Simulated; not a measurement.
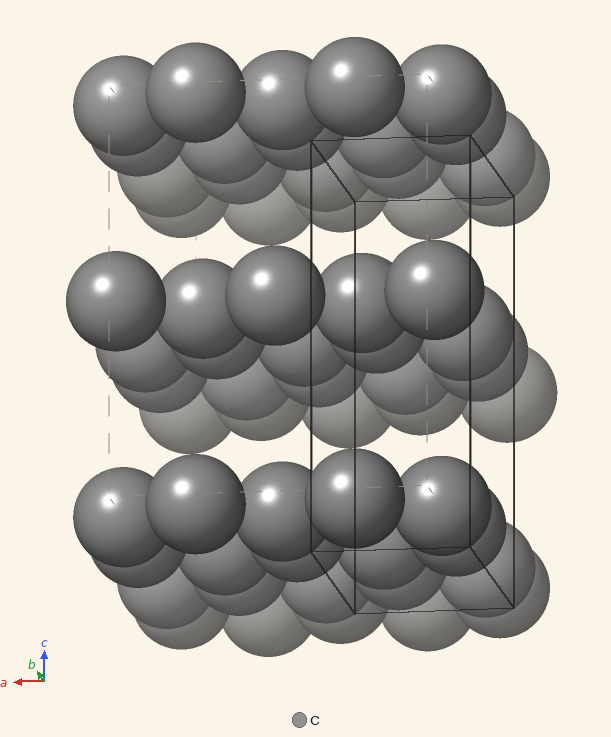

Drawn in the space-filling manner and seen from a general direction. The structure is repeated 2×2×1 times; solid lines mark one conventional unit cell. Cell: a = 2.442 Å, b = 4.226 Å, c = 6.399 Å, α = 90.00°, β = 90.00°, γ = 90.00°.

State composition, symmetry and coordination.

The element is carbon. The lattice is face-centred orthorhombic and the space group Fmmm (No. 69). The cell holds eight atoms. C bonds to three C in a trigonal planar arrangement at about 1.4 Å.

Source of the structure: a structure listed in the Materials Project. The cell was then strained or its atoms displaced on purpose. A calculation with the program used it as input.

Run time: the LDA phonon run behind this took 68 s of wall time on one thread of Arm Neoverse V1, with a peak memory of 0.95 GiB. The host was shared with other jobs. The program was a development build.
